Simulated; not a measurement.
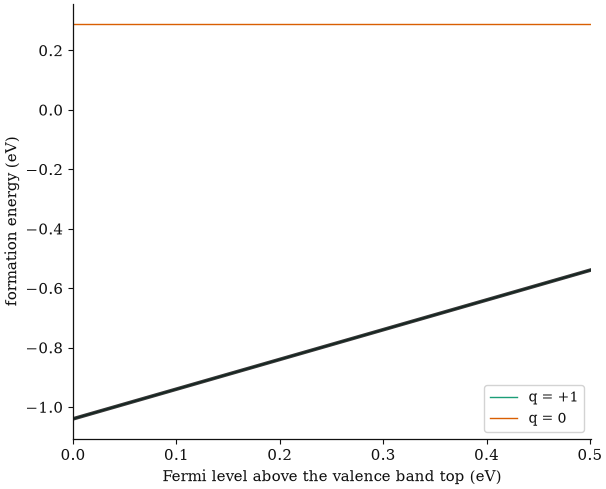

Formation energy of each charge state against the Fermi level for interstitial (added Li) in InP. The thick line follows the lowest charge state; the axis spans the host's computed gap.

Of the charges run, +1 is the lowest at every Fermi level in the gap, so no transition level between them lies inside it. Of the charges run, the lowest is +1 at the valence band top, +1 at mid-gap and +1 at the conduction band bottom, 0.50 eV higher. With the Fermi level at mid-gap the formation energy is −0.8 eV against the elements' standard states.

Computed with an electronic-structure code: charge states of a point defect in a periodic supercell, each relaxed, energies over the elements' standard states with the Fermi level at the host's valence band top, point-charge and potential alignment terms added, no band filling term, levels over that top; plane waves with PAW datasets; energies extrapolated to zero smearing. Level: PBE, allowed.

host atoms in supercell 48; wave cutoff 420 eV; k mesh 2×2×2; occupations Gaussian; smearing width 0.01 eV; k shift (0.5, 0.5, 0.5) (mesh steps); start displacement 0 Å; defect kind interstitial; removed element none; added element Li; defect place (0, 0, 0.4286) (fraction of the host cell vector); host gap 0.501 eV; static dielectric xx yy zz (13.9, 13.9, 14.91).

Cell as given: a = 4.206 Å, b = 4.206 Å, c = 6.905 Å, α = 90.00°, β = 90.00°, γ = 120.00°; 4 atoms.

Note: bands overlap; charged cell in a neutralising background; coarse k mesh; narrow smearing for a metal; small supercell; starting moments lost; symmetry that the supercell leaves at the site kept.

Wall-clock times, where recorded: PBE single point (48 atoms), 33 s on 4 threads of Arm Neoverse V1; PBE relaxation (49 atoms), 3 min on 4 threads of Intel Xeon at 2.5 GHz (Skylake/Cascade Lake). Launch command of the longer: `dft run input.yaml --threads 4 --pin off --max-ram 10240MiB --backend cpu --events-out ev --progress --plain --runs-dir out`. Each time covers all that its run computed. The machines were shared, so the times are rough. The program was a development build.
